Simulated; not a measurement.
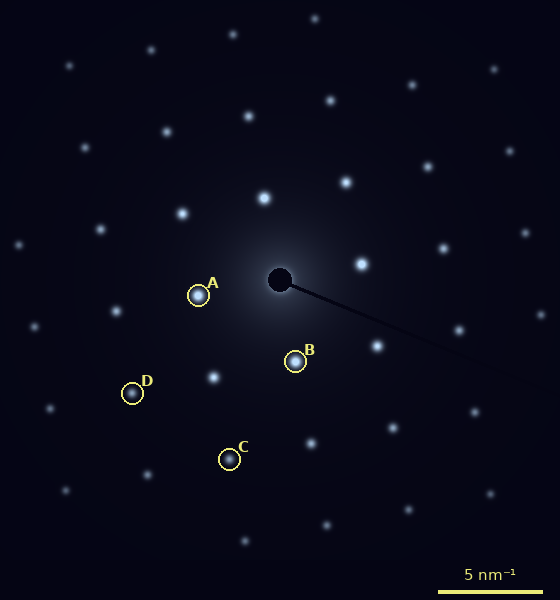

Kinematic zone-axis pattern, calculated for 80 keV electrons with B = 0.5 Å². The zone axis points towards the electron source and the pattern is seen from the source side.

RbH, space group Fm-3m (No. 225), a = 4.98 Å. Structure: coordinates from a relaxation (final pressure about 20 GPa) with DFT, PAW plane waves, pbe.

Spot A is indexed -2 0 0 and spot B 0 -2 0.

Question: Give hkl for C, D.

Answer: C = A + 2B = -2 -4 0 (d = 1.114 Å). D = 2A + B = -4 -2 0 (d = 1.114 Å).

Question: Give [uvw].

Answer: The cross product of A and B is parallel to [001]; every spot obeys hu + kv + lw = 0.

Cost: the run behind this (2 atoms in its input) needed 7.9 s on 2 threads of Arm Neoverse V2. The host was shared, so the time is rough. The program was a development build.
